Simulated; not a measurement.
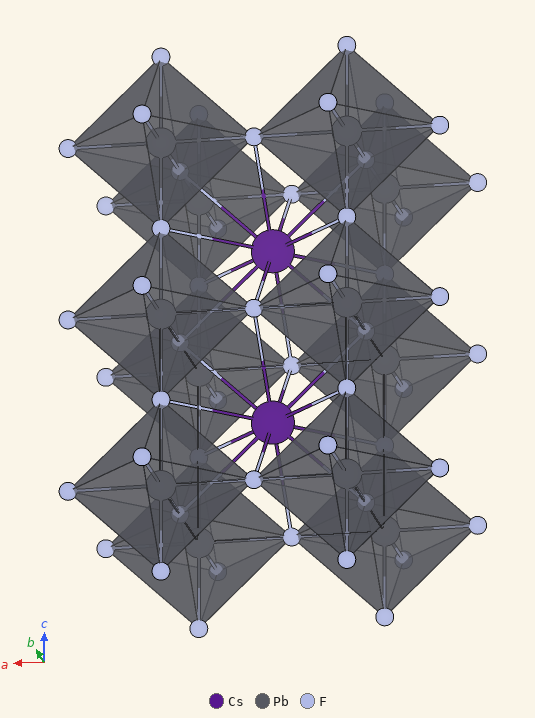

This polyhedral model is shown from a general direction. Solid lines give the conventional unit cell, repeated here 1×1×2 times. Some atoms of the next cells are drawn as well. Cell: a = 4.775 Å, b = 4.775 Å, c = 4.536 Å, α = 90.00°, β = 90.00°, γ = 90.00°.

Describe the arrangement of the atoms.

- The formula is CsPbF3.
- The atoms follow space group P4/mmm (No. 123); the Bravais lattice is primitive tetragonal.
- In the cell are 1 Cs, 1 Pb, 3 F, which makes 1 formula unit.
- The polyhedra are PbF6 octahedra; they share corners.
- Cs is surrounded by twelve F in a cuboctahedral arrangement at about 3.3 to 3.4 Å. Pb is coordinated by six F in an octahedral arrangement at about 2.3 to 2.4 Å. F is coordinated by four Cs and two Pb in a distorted octahedral arrangement (about 3.3 to 3.4 Å to Cs, 2.3 to 2.4 Å to Pb).
- The bonds build a three-dimensional framework.

Origin of the cell: a structure as deposited in the Crystallography Open Database. The cell was then strained or its atoms displaced on purpose. It was run through an electronic-structure code as a DFT input.

At this level of theory the cell isn't at rest (compressed, at 4 GPa), so its distances can differ from those at equilibrium, the more so the softer the solid.

Timing: the PBEsol single point behind this (5 atoms in its input) took 5.4 s of wall time on one thread (processor not recorded). The program was a development build.
